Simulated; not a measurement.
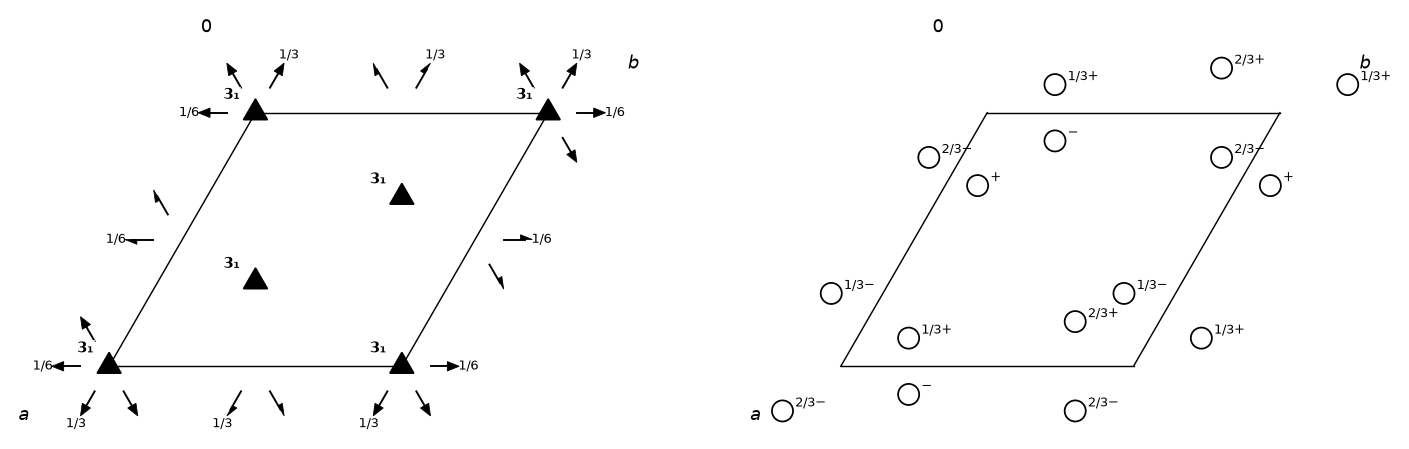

Symmetry elements (left) and general positions (right) of a space group, projected down c, computed from the operations of a computed or model structure of composition GeO2.

Graphical symbols as in the International Tables (origin upper left, heights as fractions; handed screw axes are marked by their printed symbols).

A circle is a general position, a comma marks the mirror image, + and − with a fraction give the height (along the projection axis: ½+ is ½ plus the coordinate, − is its negative), and a split circle stands for two positions above each other.

### Identify the space group.

P3_121 (No. 152); primitive trigonal (hexagonal lattice), point group 32, 6 general positions a cell.

### List the elements shown.

3₁ axes along c at (0, 0), (1/3, 2/3), (2/3, 1/3); 2 axes along [1 1 0] at height 0; 2 axes along a at height 1/3; 2 axes along b at height 1/6; 2₁ axes along [1 1 0] at height 0; 2₁ axes along a at height 1/3; 2₁ axes along b at height 1/6. Heights repeat every half period; positions are (a, b) fractions, modulo 1.

### Write the general positions (in any order).

x, y, z; −y, x−y, z+1/3; −x+y, −x, z+2/3; y, x, −z; x−y, −y, −z+2/3; −x, −x+y, −z+1/3

Run time: the calculation behind this (9 atoms in its input) took 88 s of wall time on 4 threads of Intel Xeon 6975P-C (Granite Rapids), with a peak memory of 1.4 GiB. Command: `dft run input.yaml --threads 4 --pin off --max-ram 10240MiB --backend cpu --events-out ev --progress --plain --runs-dir out`. The host was shared, and the program was a development build.
